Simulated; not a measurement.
```
Si O
1.0
    -8.56950    0.00000   -0.00009
     0.00000   -4.87327    0.00000
     0.00006    0.00000    5.44050
Si O
6 12
Direct
  0.76485 0.23503 0.16667
  0.26485 0.73503 0.16667
  0.50000 0.02961 0.50000
  0.00000 0.52961 0.50000
  0.73515 0.73503 0.83333
  0.23515 0.23503 0.83333
  0.57274 0.83967 0.71454
  0.07274 0.33967 0.71454
  0.86649 0.72091 0.61880
  0.36649 0.22091 0.61880
  0.63351 0.22091 0.38120
  0.13351 0.72091 0.38120
  0.79374 0.93910 0.04790
  0.29374 0.43910 0.04790
  0.92726 0.33967 0.28546
  0.42726 0.83967 0.28546
  0.70626 0.43910 0.95210
  0.20626 0.93910 0.95210
```

Space group C2; changed on purpose from its base cell (strain -0.0150 x Voigt [0, 1, 0, 0, 0, 0], atoms carried along); not relaxed (largest force 0.5 eV/Å); computed pressure about 3 GPa in this cell.

Computed with DFT PBEsol, scalar-relativistic, plane waves, PAW.

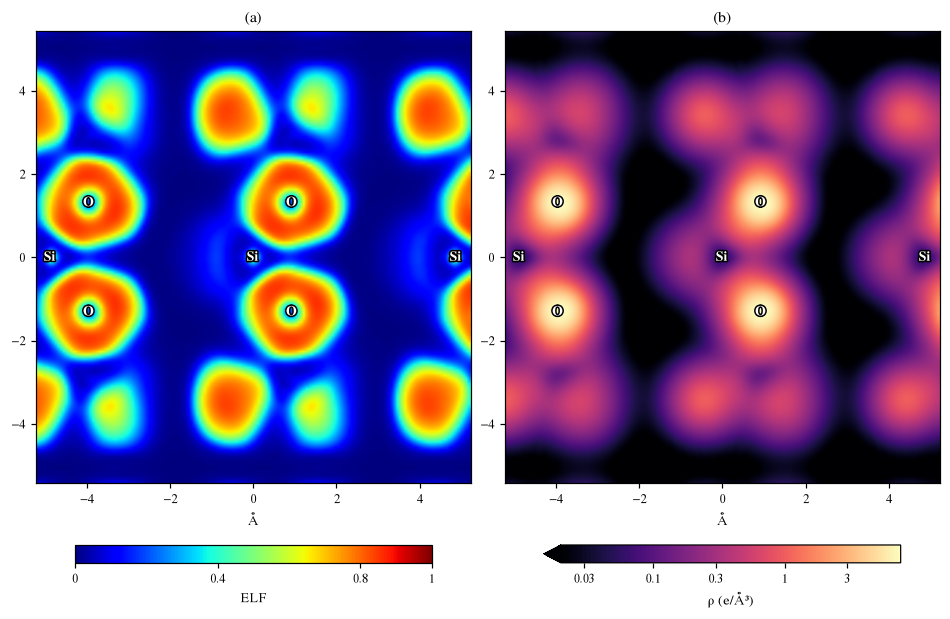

SiO2. (a) ELF; (b) valence electron density on the (101) plane of the conventional cell.

In a PAW calculation such maps are meaningful between the atoms, not at the nuclei.

Question: Read the bonding off the picture.

Answer:
- Atoms in the plane: Si and O.
- Atoms just off the plane (Si, 0.3 Å away and O, 0.7 Å away) can leave unmarked features too.
- Si–O (1.61 Å): ρ is about 1.3 e/Å³ halfway; the ELF peaks at about 0.85 between the atoms; a polar covalent bond.
- Between the atoms the lowest density in this plane is 0.007 e/Å³.
- The ELF also peaks beside O, away from the bonds: lone-pair regions.

Time and hardware: the PBEsol single point behind this (9 atoms in its input) took 17 s (wall time) on 2 threads of Intel Xeon at 2.5 GHz (Skylake/Cascade Lake), with a peak memory of 0.44 GiB. Command: `dft run input.yaml --threads 2 --pin off --max-ram 5120MiB --backend cpu --events-out ev --progress --plain --runs-dir out`. The host was shared with other jobs. The program was a development build.
